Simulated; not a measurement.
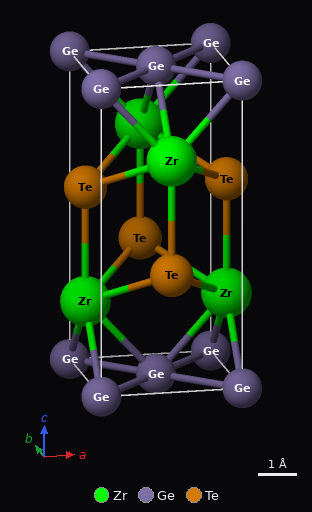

This is the input geometry for a relaxation of solid ZrGeTe (a generated structure, set up in P4/nmm). A ball-and-stick model of the cell of the calculation, seen slightly off an axis.

Case: S → Te on all its sites, cell and atoms relaxed.

All numbers below come from DFT PBEsol, scalar-relativistic, plane waves, PAW.

The input:
```yaml
crystal:
  lattice:
    - [3.8524890169, 0.0, 0.0]
    - [0.0, 3.8524890169, 0.0]
    - [0.0, 0.0, 8.5111325116]
  atoms:
    - { symbol: Zr, position: [0.0, 0.5, 0.2489365261] }
    - { symbol: Zr, position: [0.5, 0.0, 0.7510634739] }
    - { symbol: Ge, position: [0.0, 0.0, 0.0] }
    - { symbol: Ge, position: [0.5, 0.5, 0.0] }
    - { symbol: Te, position: [0.0, 0.5, 0.619750289] }
    - { symbol: Te, position: [0.5, 0.0, 0.380249711] }
basis:
  ecutwfc: 420
kpoints:
  mp_grid: { grid: [10, 10, 4] }
hamiltonian:
  xc: pbesol
scf:
  occupations: { method: gaussian, width: 0.1 }
output:
  forces: true
  stress: true
  eigenvalues: true
relax:
  adjacent_minimum: "off"
  f_tol: 0.01
  max_steps: 60
  cell: { stress_tol: 0.1 }
```

Run as
```bash
dft run input.yaml --threads 1 --pin off --max-ram 2560MiB --backend cpu --events-out ev --progress --plain --runs-dir out
```

Question: What does the optimiser find from here?

Answer: The largest moves relative to the cell, 0.009 Å, are those of Zr1 and Zr2. Zr1 goes along −c. By element the largest moves are Zr 0.009 Å, Te 0.008 Å. Ge stays in place. Cell: a = b 3.852 → 3.838 Å (−0.4 %), c 8.511 → 8.584 Å (+0.9 %). Volume +0.1 %. Near-neighbour distances that change, for instance: Zr1–Te5 3.156 → 3.200 Å, Ge3–Ge4 2.724 → 2.714 Å, Zr1–Te6 2.944 → 2.939 Å. The space group stays P4/nmm (No. 129). The energy falls by 2.4 meV per cell of the calculation in 3 accepted moves (4 points after the start). Largest force component: 0.017 eV/Å at the start, 0.0028 eV/Å at the end. The pressure goes from −0.02 to −0.02 GPa. The SCF was repeated once at an unchanged geometry on a basis and grid sized afresh for the cell, which shifted the energy by less than 0.05 meV per cell of the calculation at most.

History of the run:

```tsv
step	E − E(0), meV/atom	largest force component, eV/Å	pressure, GPa	volume, Å³/atom	note
0	0.00	0.0168	-0.02	21.053	
1	-0.31	0.0450	-0.05	21.064	
2	-0.30	0.0481	-0.05	21.098	
3	-0.39	0.0029	-0.02	21.075	
4	-0.40	0.0028	-0.02	21.075	same geometry, new basis
```

The end point in the same view:

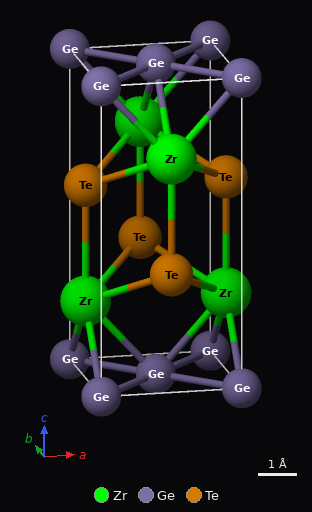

Time and hardware: the PBEsol cell relaxation behind this (6 atoms in its input) needed 2.2 min of wall time on one thread of Arm Neoverse V2, with a peak memory of 0.6 GiB. The host was shared with other jobs. The program was a development build.
